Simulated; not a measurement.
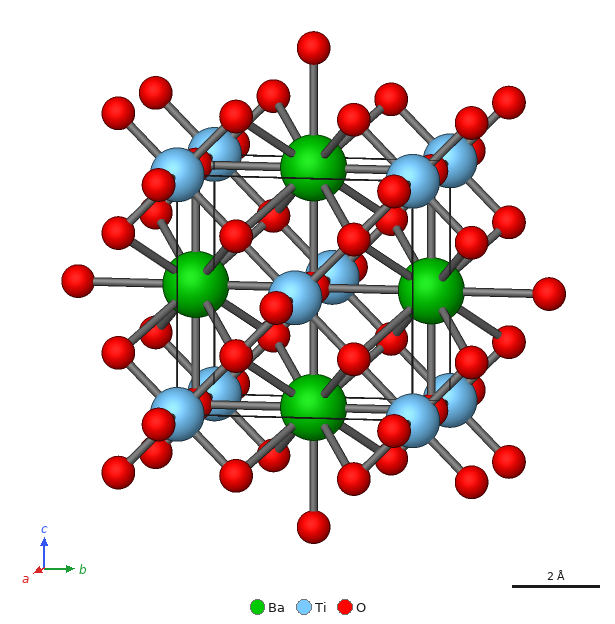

We look at a ball-and-stick model of the crystal slightly off an axis. Atoms at the boundary of the cell (the run's own, in a reduced setting) (the box) are drawn once for each face, edge or corner they touch. A few atoms beyond the faces are included.

```
CELL_PARAMETERS angstrom
0.00000 3.96347 0.00000
3.96347 0.00000 3.96347
3.96347 0.00000 -3.96347
ATOMIC_POSITIONS crystal
Ba 0.50000 0.00000 0.50000
Ba 0.50000 0.50000 0.00000
Ti 0.00000 0.00000 0.00000
Ti 0.00000 0.50000 0.50000
O 0.00000 0.25000 0.25000
O 0.00000 0.75000 0.75000
O 0.50000 0.00000 0.00000
O 0.50000 0.50000 0.50000
O 0.00000 0.25000 0.75000
O 0.00000 0.75000 0.25000
```

Results below were computed with DFT, PAW plane waves, r2SCAN; the settings were plane-wave cutoff 500 eV, k-points about 0.23 Å⁻¹ apart, Fermi-Dirac smearing of 0.1 eV, no spin polarisation.

Question: State the Bader charges by element.

Answer: Ba +1.57 e; Ti +2.32 e; O -1.30 e.

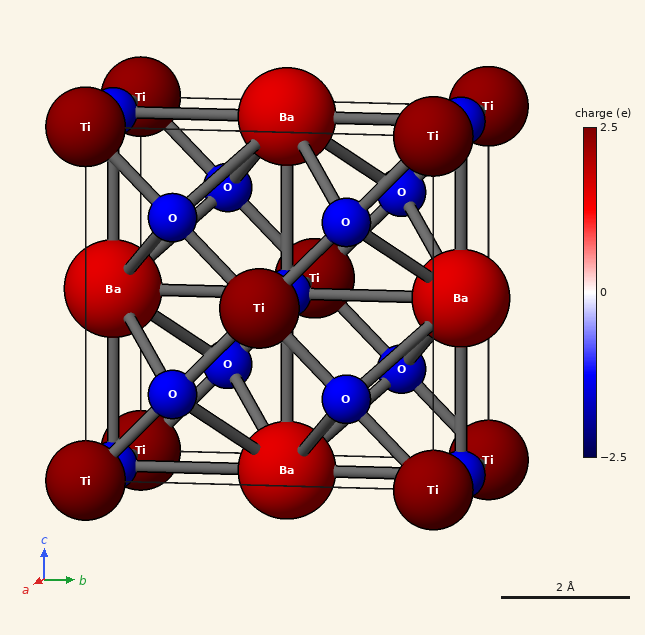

The atoms coloured by those charges.

The geometry is that of a structure as deposited in the Crystallography Open Database, scaled to 96.9 % of the listed volume, without relaxation. It was run through an electronic-structure code as a DFT input.

At this level of theory the cell isn't at rest (compressed, at 4 GPa), so its distances can differ from those at equilibrium, the more so the softer the solid.

The run behind this (10 atoms in its input) took 1.7 min (wall time) on one thread (processor not recorded). The program was a development build.
